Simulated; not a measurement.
```cif
data_structure
_symmetry_space_group_name_H-M 'P 1'
_symmetry_Int_Tables_number 1
_cell_length_a 6.6524
_cell_length_b 6.6524
_cell_length_c 4.0701
_cell_angle_alpha 90.000
_cell_angle_beta 90.000
_cell_angle_gamma 90.000
_cell_volume 180.12
loop_
_atom_site_label
_atom_site_type_symbol
_atom_site_fract_x
_atom_site_fract_y
_atom_site_fract_z
_atom_site_occupancy
Au1 Au 0.29438 0.10142 0.50000 1
Au2 Au 0.79438 0.60142 0.00000 1
Au3 Au 0.39858 0.79438 0.00000 1
Au4 Au 0.89858 0.29438 0.50000 1
Au5 Au 0.10142 0.70562 0.50000 1
Au6 Au 0.60142 0.20562 0.00000 1
Au7 Au 0.70562 0.89858 0.50000 1
Au8 Au 0.20562 0.39858 0.00000 1
Mn1 Mn 0.50000 0.50000 0.50000 1
Mn2 Mn 0.00000 0.00000 0.00000 1
```

Space group I4/m; a cell that goes back to a database of computed crystals (as listed there, or changed since), not necessarily the ambient phase; started from the MnAu4 prototype, which need not be the ambient phase; changed on purpose from its base cell (volume × 1.040); computed pressure about −5 GPa in this cell; spin-polarised.

Theory: DFT PBE, scalar-relativistic, plane waves, PAW.

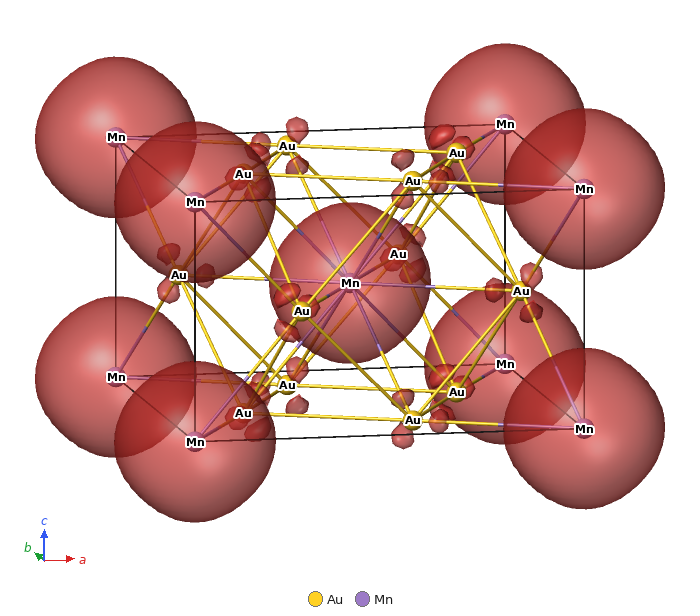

MnAu₄. Isosurface of the magnetisation density (up minus down) at +0.03 e/Å³ (red), seen slightly off an axis. Sticks mark near contacts.

Core electrons are frozen (PAW), and the valence fields are smoothed inside the atomic spheres.

**Where is the spin, and how is it ordered?**

The largest spin moments sit on Mn: +4.1 μB (×2) in one cell of 10 atoms: parallel main moments, as the calculation's own cell holds one site of this kind. The cell of the calculation (5 atoms) carries 4.2 μB of net spin moment.

Cost: the PBE fixed-volume relaxation behind this (5 atoms in its input) took 67 s of wall time on 4 threads of Arm Neoverse V1, with a peak memory of 0.85 GiB. The command was `dft run input.yaml --threads 4 --pin off --max-ram 7168MiB --backend cpu --events-out ev --progress --plain --runs-dir out`. The host was shared, and the program was a development build.
